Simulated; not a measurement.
## EuSi₃₁: one change and its effect

System: EuSi₃₁ (defect cell, 32 atoms in the cell).
Method of the first run: DFT PBE+U, scalar-relativistic, plane waves, PAW, Ueff = 6 eV on Eu f, spin-polarised.

The structure derives from a Materials Project entry. Text and figures count atoms from 1; the logs count them from 0 in places.

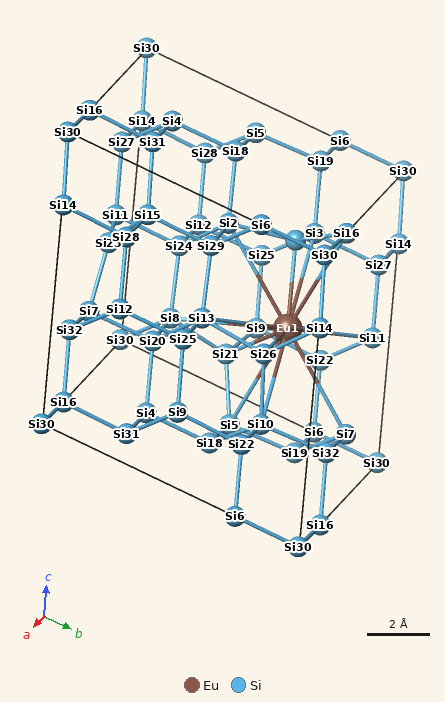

Figure 1. The input geometry (ball-and-stick view of the cell of the calculation, seen slightly off an axis; atoms are numbered from 1 in the order of the input).

## Input file, the first run
```yaml
crystal:
  lattice:
    - [-5.4700936474, -5.4700936474, -5.4700936474]
    - [5.4700936474, 5.4700936474, -5.4700936474]
    - [5.4700936474, -5.4700936474, 5.4700936474]
  atoms:
    - { symbol: Eu, position: [0.5, 0.75, 0.5], spin: 6.0 }
    - { symbol: Si, position: [0.5, 0.4937583171, 0.7519552323] }
    - { symbol: Si, position: [0.2437583171, 0.75, 0.7519552323] }
    - { symbol: Si, position: [0.5, 0.25, 0.0] }
    - { symbol: Si, position: [0.2480447677, 0.4980447677, -0.0081969153] }
    - { symbol: Si, position: [0.0, 0.75, 0.0] }
    - { symbol: Si, position: [0.5, 0.0019552323, 0.2437583171] }
    - { symbol: Si, position: [0.2480447677, 0.2418030847, 0.2480447677] }
    - { symbol: Si, position: [-0.0081969153, 0.4980447677, 0.2480447677] }
    - { symbol: Si, position: [0.7519552323, 0.75, 0.2437583171] }
    - { symbol: Si, position: [0.2437583171, 0.0019552323, 0.5] }
    - { symbol: Si, position: [0.0, 0.25, 0.5] }
    - { symbol: Si, position: [0.7519552323, 0.4937583171, 0.5] }
    - { symbol: Si, position: [0.0081969153, 0.0062416829, 0.7562416829] }
    - { symbol: Si, position: [0.7562416829, 0.2581969153, 0.7562416829] }
    - { symbol: Si, position: [0.7562416829, 0.0062416829, 0.0081969153] }
    - { symbol: Si, position: [0.5, 0.75, 0.8025286323] }
    - { symbol: Si, position: [0.5, 0.4966485298, 0.0006860388] }
    - { symbol: Si, position: [0.2466485298, 0.75, 0.0006860388] }
    - { symbol: Si, position: [0.5, 0.2506860388, 0.2466485298] }
    - { symbol: Si, position: [0.1974713677, 0.4474713677, 0.1974713677] }
    - { symbol: Si, position: [0.0006860388, 0.75, 0.2466485298] }
    - { symbol: Si, position: [0.5, 0.0525286323, 0.5] }
    - { symbol: Si, position: [0.2466485298, 0.2506860388, 0.5] }
    - { symbol: Si, position: [0.0006860388, 0.4966485298, 0.5] }
    - { symbol: Si, position: [0.8025286323, 0.75, 0.5] }
    - { symbol: Si, position: [0.2540375091, 0.0033514702, 0.7533514702] }
    - { symbol: Si, position: [0.9993139612, 0.2493139612, 0.7459624909] }
    - { symbol: Si, position: [0.7533514702, 0.5040375091, 0.7533514702] }
    - { symbol: Si, position: [-0.0006860388, -0.0040375091, -0.0006860388] }
    - { symbol: Si, position: [0.7459624909, 0.2493139612, -0.0006860388] }
    - { symbol: Si, position: [0.7533514702, 1.0033514702, 0.2540375091] }
  host:
    lattice:
      - [0.0, 2.7350468237, 2.7350468237]
      - [2.7350468237, 0.0, 2.7350468237]
      - [2.7350468237, 2.7350468237, 0.0]
    atoms:
      - { symbol: Si, position: [0.25, 0.25, 0.25] }
      - { symbol: Si, position: [0.0, 0.0, 0.0] }
basis:
  ecutwfc: 420
  xc_grid: 2
kpoints:
  mp_grid: { grid: [1, 1, 1], shift: [0.0, 0.0, 0.0] }
hamiltonian:
  xc: pbe
  hubbard: { sites: [{ species: Eu, l: f, u_eff: 6.0 }] }
scf:
  occupations: { method: gaussian, width: 0.02 }
output:
  forces: true
  stress: false
  eigenvalues: true
  populations: true
  hubbard: { sites: [{ species: Eu, l: f }] }
magnetization:
  spin_polarized: true
```

Command:
```bash
dft run input.yaml --threads 8 --pin off --max-ram 16384MiB --backend cpu --events-out ev --progress --plain --runs-dir out
```

Hardware: 8 threads of Arm Neoverse V1, 24 GiB of memory available, shared host.

## Output, shortened to warnings, some set-up lines, iterations and results (the first run)
```
Basis set: ecut = 420 eV, 12839 PW (Γ), exchange–correlation on 128×128×128 points (8 copies of the dense FFT grid, shifted against one another)
Symmetry: 24 space group operations
k-points: 1
Initial density: superposition of atomic densities (chi_scale 0.1, normalization cell)
[...]
SCF iter   1: F=—  HF=-28470.906928 eV  |F-HF|=—  |Δ(HF+E_count)|=         —  Δρ=9.00e-2 (↑9.00e-2 ↓7.07e-2)  dr2=1.70e1  dr2_m=3.55e1  M=9.000 μB ∫|m|=9.026 μB  β_m=1.00  …
SCF iter   2: F=—  HF=-28461.405738 eV  |F-HF|=—  |Δ(HF+E_count)|=    9.50e0  Δρ=2.12e-2 (↑2.12e-2 ↓1.82e-2)  dr2=7.85e0  dr2_m=4.82e-1  M=9.000 μB ∫|m|=9.120 μB  β_m=1.00  …
SCF iter   3: F=—  HF=-28462.818774 eV  |F-HF|=—  |Δ(HF+E_count)|=    1.41e0  Δρ=6.47e-3 (↑6.47e-3 ↓5.97e-3)  dr2=1.11e0  dr2_m=1.02e-2  M=9.000 μB ∫|m|=9.194 μB  β_m=0.30  …
SCF iter   4: F=—  HF=-28466.044812 eV  |F-HF|=—  |Δ(HF+E_count)|=    3.23e0  Δρ=2.17e-3 (↑1.54e-3 ↓2.17e-3)  dr2=7.05e-2  dr2_m=5.96e-3  M=9.000 μB ∫|m|=9.217 μB  β_m=1.00  …
SCF iter   5: F=—  HF=-28468.339172 eV  |F-HF|=—  |Δ(HF+E_count)|=    2.29e0  Δρ=1.61e-3 (↑1.38e-3 ↓1.61e-3)  dr2=2.41e-2  dr2_m=6.66e-3  M=9.000 μB ∫|m|=9.240 μB  β_m=0.30  …
[... 5 lines ...]
SCF iter  11: F=—  HF=-28469.973427 eV  |F-HF|=—  |Δ(HF+E_count)|=   3.87e-2  Δρ=6.60e-4 (↑6.60e-4 ↓7.14e-5)  dr2=2.61e-3  dr2_m=7.68e-4  M=9.000 μB ∫|m|=9.231 μB  β_m=0.49  …
SCF iter  12: F=—  HF=-28469.972405 eV  |F-HF|=—  |Δ(HF+E_count)|=   1.02e-3  Δρ=1.24e-4 (↑1.24e-4 ↓8.98e-5)  dr2=8.23e-6  dr2_m=6.83e-5  M=9.000 μB ∫|m|=9.233 μB  β_m=0.75  …
SCF iter  13: F=—  HF=-28469.972449 eV  |F-HF|=—  |Δ(HF+E_count)|=   4.33e-5  Δρ=4.26e-5 (↑4.26e-5 ↓2.38e-5)  dr2=2.45e-6  dr2_m=6.54e-6  M=9.000 μB ∫|m|=9.233 μB  β_m=0.87  …
SCF iter  14: F=-28469.972452 eV  HF=-28469.972452 eV  |F-HF|=7.95e-8  |Δ(HF+E_count)|=   2.82e-6  Δρ=2.00e-6 (↑2.00e-6 ↓1.58e-6)  dr2=3.80e-8  dr2_m=1.42e-8  M=9.000 μB …
SCF 1 converged in 14 iterations: F = -28469.972452 eV  dr2 = 3.80e-8
SCF converged after 14 iterations
Magnetization: 9.0000 μB (75.0000 up, 66.0000 down)
Absolute magnetization: 9.2393 μB (∫|ρ↑−ρ↓|, with the PAW one-centre terms)
Spin contamination: 0.1127 ħ² per cell (⟨S²⟩ above its minimum at these occupations)
Per-site moments (μB) at R_I (Å): [(7.002748808038735, 1.1823493738207518), (0.013494073580388788, 0.9539437431013058), (0.01349407358038853, 0.9539437431013061), (0.007289622744685312, 0.9630670557727413), (0.013494073580388875, 0.9539437431013058), (0.007289622744685646, 0.9630670557727417), …
Free energy (F): -28469.972452 eV
Harris-Foulkes:  -28469.972452 eV  (|F-HF|=7.95e-8)
Internal energy: -28469.957025 eV  (E = F + TS)
E sigma→0 (E₀):  -28469.964739 eV
Entropy (-TS):   -0.015426 eV (-0.482 meV/atom)
Fermi energy:    6.963392 eV
--- Per-component energies (eV) ---
  E_band       = 93.535991
  E_kinetic    = 1614.977597
  E_local      = -3626.093185  (includes V_loc(G=0)·N_el)
  E_nonlocal   = 1280.819272
  E_hartree    = 1400.681454
  E_xc         = -1889.008705
  E_vxc        = -1653.592119  (∫ρ·V_xc dr)
  E_hubbard    = 0.140427  (on-site DFT+U / exact-exchange correction)
  E_vhub       = -20.628492  (the Hubbard potential's part of the band-sum identity)
  E_paw        = -22287.836590  (= ΣΔE_a)
  E_vpaw       = -303.309272  (= ΣTr[D̂ρ^β])
  E_aug_tail   = 0.000186  (compensation charges beyond the density's cutoff)
  E_ewald      = -4963.637480
  E_smearing   = -0.015426  (= −TS)
  E_closure    = -0.000000  (closes the sum)
  Σ components = -28469.972452   (vs F -28469.972452, Δ=0.00e0)
[...]
```

The second run used a changed input.

## The two runs side by side

```csv
quantity,the first run,the second run
outcome,converged,converged
free energy per atom (eV),−889.6866,−889.4699
"energy per atom, smearing taken to zero (eV)",−889.6864,−889.4696
gap on the mesh (eV),0.00,0.00
net moment of the cell (μB),9.00,8.00
absolute moment of the cell (μB),9.24,8.53
largest force (eV/Å),0.316,0.322
SCF iterations,14,15
irreducible k-points,1,1
plane waves at Γ,12839,12839
wall time (shared host),6.3 s,5.4 s
```

Which change of the input explains these differences?

The change (lines with − go, lines with + come):
```diff
+total_charge: -1
```

The total energies belong to different systems, so their difference says nothing on which is more stable or more accurate. The net moment of the cell goes from 9.00 to 8.00 μB. A charged cell is computed with a uniform neutralising background, so its energy and pressure depend on the cell and aren't those of a real crystal. The SCF takes 15 iterations against 14.

## Output, shortened to warnings, some set-up lines, iterations and results (the second run)
```
Basis set: ecut = 420 eV, 12839 PW (Γ), exchange–correlation on 128×128×128 points (8 copies of the dense FFT grid, shifted against one another)
Symmetry: 24 space group operations
k-points: 1
Initial density: superposition of atomic densities (chi_scale 0.1, normalization cell)
[...]
SCF iter   1: F=—  HF=-28463.256965 eV  |F-HF|=—  |Δ(HF+E_count)|=         —  Δρ=8.60e-2 (↑8.60e-2 ↓7.22e-2)  dr2=1.46e1  dr2_m=3.43e1  M=8.000 μB ∫|m|=8.058 μB  β_m=1.00  …
SCF iter   2: F=—  HF=-28454.159851 eV  |F-HF|=—  |Δ(HF+E_count)|=    9.10e0  Δρ=1.96e-2 (↑1.96e-2 ↓1.81e-2)  dr2=7.28e0  dr2_m=3.50e-1  M=8.000 μB ∫|m|=8.178 μB  β_m=1.00  …
SCF iter   3: F=—  HF=-28455.636415 eV  |F-HF|=—  |Δ(HF+E_count)|=    1.48e0  Δρ=5.22e-3 (↑5.22e-3 ↓4.99e-3)  dr2=7.75e-1  dr2_m=3.98e-3  M=8.000 μB ∫|m|=8.342 μB  β_m=0.30  …
SCF iter   4: F=—  HF=-28459.085631 eV  |F-HF|=—  |Δ(HF+E_count)|=    3.45e0  Δρ=2.38e-3 (↑1.50e-3 ↓2.38e-3)  dr2=8.03e-2  dr2_m=6.92e-3  M=8.000 μB ∫|m|=8.367 μB  β_m=1.00  …
SCF iter   5: F=—  HF=-28461.391753 eV  |F-HF|=—  |Δ(HF+E_count)|=    2.31e0  Δρ=1.55e-3 (↑1.16e-3 ↓1.55e-3)  dr2=1.82e-2  dr2_m=6.15e-3  M=8.000 μB ∫|m|=8.434 μB  β_m=0.30  …
[... 6 lines ...]
SCF iter  12: F=—  HF=-28463.035619 eV  |F-HF|=—  |Δ(HF+E_count)|=   3.95e-5  Δρ=6.86e-5 (↑6.86e-5 ↓1.47e-5)  dr2=3.75e-5  dr2_m=6.90e-6  M=8.000 μB ∫|m|=8.509 μB  β_m=0.65  …
SCF iter  13: F=—  HF=-28463.035606 eV  |F-HF|=—  |Δ(HF+E_count)|=   1.30e-5  Δρ=1.64e-5 (↑1.64e-5 ↓1.47e-5)  dr2=6.16e-7  dr2_m=1.33e-6  M=8.000 μB ∫|m|=8.509 μB  β_m=0.82  …
SCF iter  14: F=—  HF=-28463.035617 eV  |F-HF|=—  |Δ(HF+E_count)|=   1.04e-5  Δρ=5.83e-6 (↑5.83e-6 ↓2.05e-6)  dr2=4.56e-7  dr2_m=7.71e-8  M=8.000 μB ∫|m|=8.521 μB  β_m=0.74  …
SCF iter  15: F=-28463.035617 eV  HF=-28463.035617 eV  |F-HF|=3.31e-8  |Δ(HF+E_count)|=   4.73e-7  Δρ=1.60e-6 (↑1.60e-6 ↓1.36e-6)  dr2=2.32e-8  dr2_m=1.01e-8  M=8.000 μB …
SCF 1 converged in 15 iterations: F = -28463.035617 eV  dr2 = 2.32e-8
SCF converged after 15 iterations
Magnetization: 8.0000 μB (75.0000 up, 67.0000 down)
Absolute magnetization: 8.5311 μB (∫|ρ↑−ρ↓|, with the PAW one-centre terms)
Spin contamination: 0.2069 ħ² per cell (⟨S²⟩ above its minimum at these occupations)
Per-site moments (μB) at R_I (Å): [(6.95442763067748, 1.1823493738207518), (0.0041167152591163195, 0.9539437431013058), (0.004116715259116393, 0.9539437431013061), (0.005132432387986556, 0.9630670557727413), (0.004116715259116305, 0.9539437431013058), (0.005132432387986842, 0.9630670557727417), …
Free energy (F): -28463.035617 eV
Harris-Foulkes:  -28463.035617 eV  (|F-HF|=3.31e-8)
Internal energy: -28463.020191 eV  (E = F + TS)
E sigma→0 (E₀):  -28463.027904 eV
Entropy (-TS):   -0.015426 eV (-0.482 meV/atom)
Fermi energy:    6.910369 eV
--- Per-component energies (eV) ---
  E_band       = 98.733198
  E_kinetic    = 1627.078749
  E_local      = -3624.971586  (includes V_loc(G=0)·N_el)
  E_nonlocal   = 1283.425435
  E_hartree    = 1401.492503
  E_xc         = -1898.393600
  E_vxc        = -1665.802959  (∫ρ·V_xc dr)
  E_hubbard    = 0.146245  (on-site DFT+U / exact-exchange correction)
  E_vhub       = -20.611230  (the Hubbard potential's part of the band-sum identity)
  E_paw        = -22288.160643  (= ΣΔE_a)
  E_vpaw       = -303.375785  (= ΣTr[D̂ρ^β])
  E_aug_tail   = 0.000186  (compensation charges beyond the density's cutoff)
  E_ewald      = -4963.637480
  E_smearing   = -0.015426  (= −TS)
  E_closure    = 0.000000  (closes the sum)
  E_deformation_potential = -12.869513  (in the stress; not in F)
[...]
```

For both runs: The k-point mesh is coarse (a preliminary or cheap run), so energies and forces are approximate. The electronic state found may not be the lowest one. Warnings: no lower state was ruled out. DFT+U on an f shell has many self-consistent states, and spin–orbit coupling is left out here.
